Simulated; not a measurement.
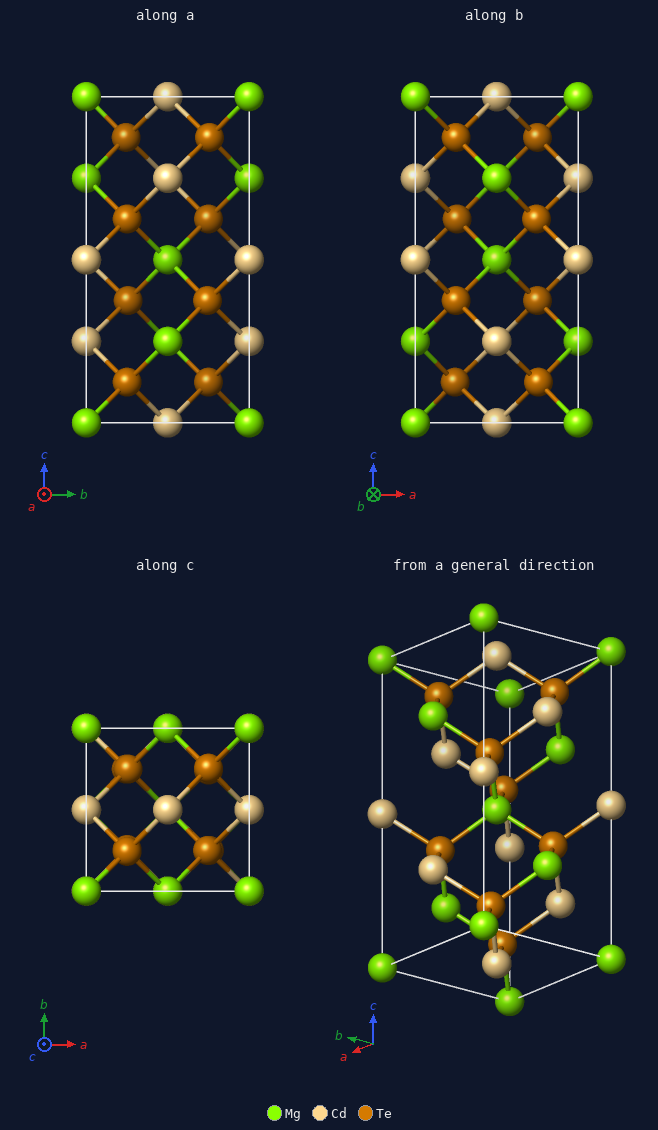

The image is a ball-and-stick drawing of a crystal, viewed along the a axis, along the b axis, along the c axis and from a general direction. Thin lines show the conventional unit cell, with boundary atoms drawn in all their periodic places.

> Find the formula by counting the atoms in the cell.

MgCdTe2. The cell holds 4 Mg, 4 Cd, 8 Te, counting shared atoms by their share.

> Give the space group.

I-42d (No. 122), with Mg on 4a, Cd on 4b and Te on 8d.

> Describe the connectivity.

The bonds build a three-dimensional framework.

Starting structure: a structure listed in the Materials Project. Earlier steps of the study, as a rule a relaxation of our own, may have changed the cell and positions, so they can lie some per cent off the listed ones. It went into a calculation with the program.

Time and hardware: the r2SCAN single point behind this (8 atoms in its input) needed 47 s on 4 threads of AMD EPYC 7R43 (Zen 3), with a peak memory of 1.8 GiB. The host was shared, and the program was a development build.
